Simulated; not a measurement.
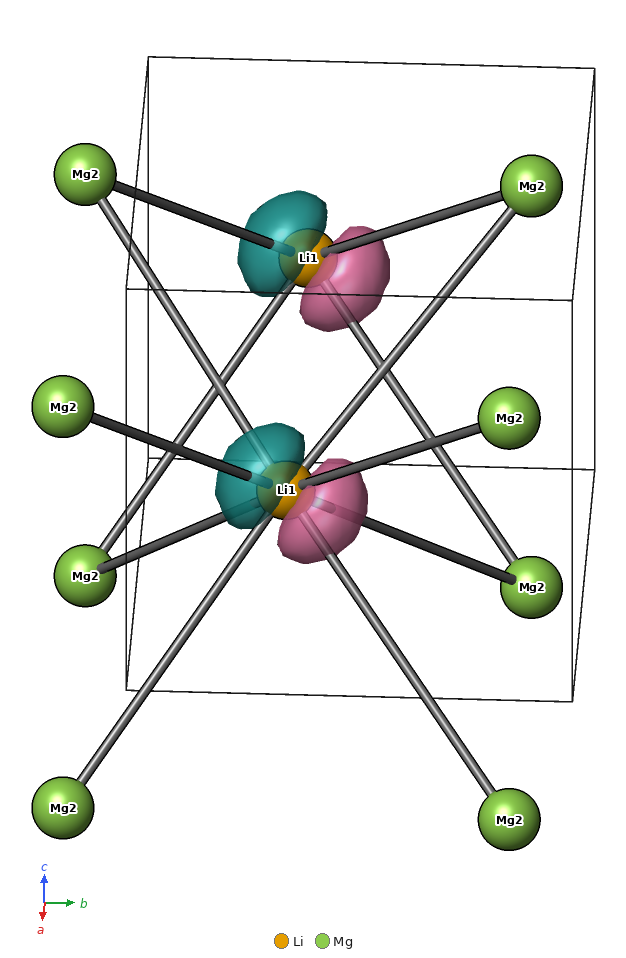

LiMg: one atom of the 2-atom cell (and its periodic copies) was moved a little. Density after less density before, teal at +0.5 and pink at −0.5 e/Å³, seen at an oblique angle; cell a = 3.38 Å, b = 3.38 Å, c = 3.55 Å, α = 90.00°, β = 90.00°, γ = 90.00°. The lobes lie largely inside the PAW sphere, where the density is a smoothed one.

Space group P4/mmm. The cell comes from a database of computed structures, not from a measurement.

These are results of DFT LDA, scalar-relativistic, plane waves, PAW, not measurements.

Which atom moved, and which way?

Answer. Li1 moved towards the teal lobe, up and to the left in the picture. In the run the shift was 0.10 Å roughly along [0 −2 1] in the axes of the cell drawn.

What restoring force does the calculation give for this move?

Answer. The force on it changes by 0.18 eV/Å along the move, against it: a stiffness of about 1.8 eV/Å² for this sublattice shift.

Run times: 41 s (moved atom) and 16 s (base cell), on 1 thread of Arm Neoverse N1 (shared host).
